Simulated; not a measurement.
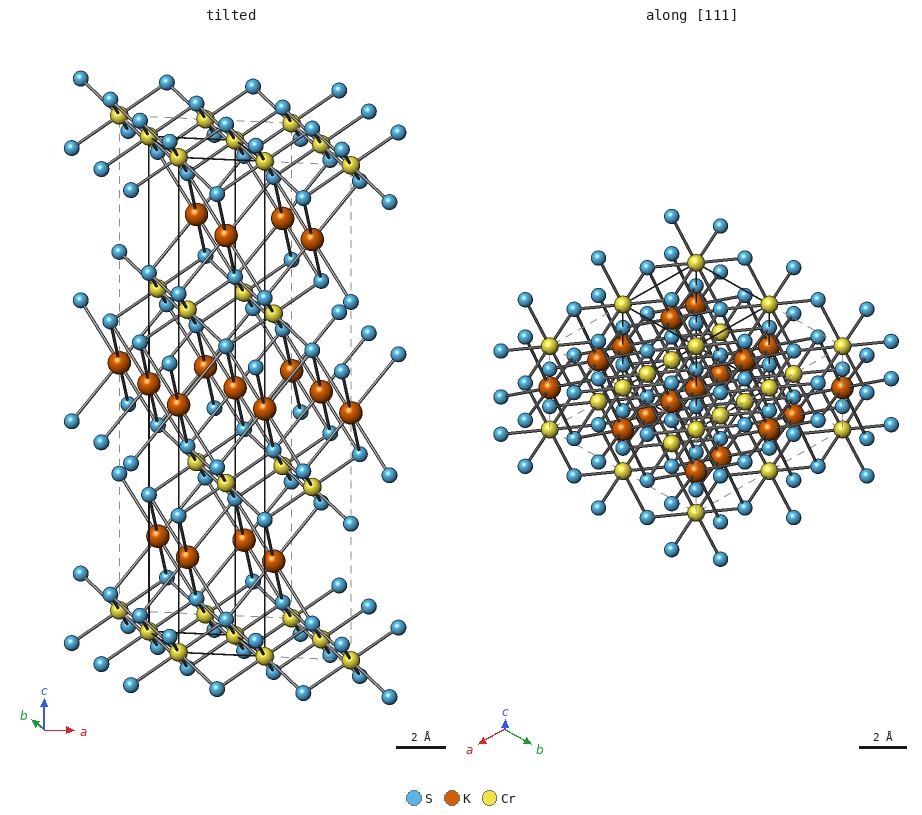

The structure above is drawn in ball-and-stick style and viewed slightly off an axis and along [111]. The drawing covers 2×2×1 cells, and the solid lines enclose one conventional unit cell. Some atoms of the next cells are drawn as well. Cell: a = 3.618 Å, b = 3.618 Å, c = 21.160 Å, α = 90.00°, β = 90.00°, γ = 120.00°.

- Composition: KCrS₂.
- Its lattice is rhombohedral (trigonal R), its space group R-3m (No. 166).
- Cell content 3 K, 3 Cr, 6 S; Z = 3.
- S sits among three K and three Cr in a distorted octahedral arrangement (about 3.1 Å to K, 2.4 Å to Cr). The K atoms are each bonded to six S at about 3.1 Å. Cr is coordinated by six S in a distorted octahedral arrangement at about 2.4 Å.
- With all bonds counted the structure is a three-dimensional framework. Leaving out the bonds to K, what remains is CrS2 layers parallel to (001).

Provenance: a structure as deposited in the Crystallography Open Database. Earlier steps of the study may have refined or changed the cell and positions. A calculation with the program used it as input.

At this level of theory the cell isn't at rest (compressed, at 7 GPa and force components up to 1.0 eV/Å), so its distances can differ from those at equilibrium, the more so the softer the solid.

The run behind this (4 atoms in its input) took 4.7 s of wall time on 2 threads (processor not recorded). The program was a development build.
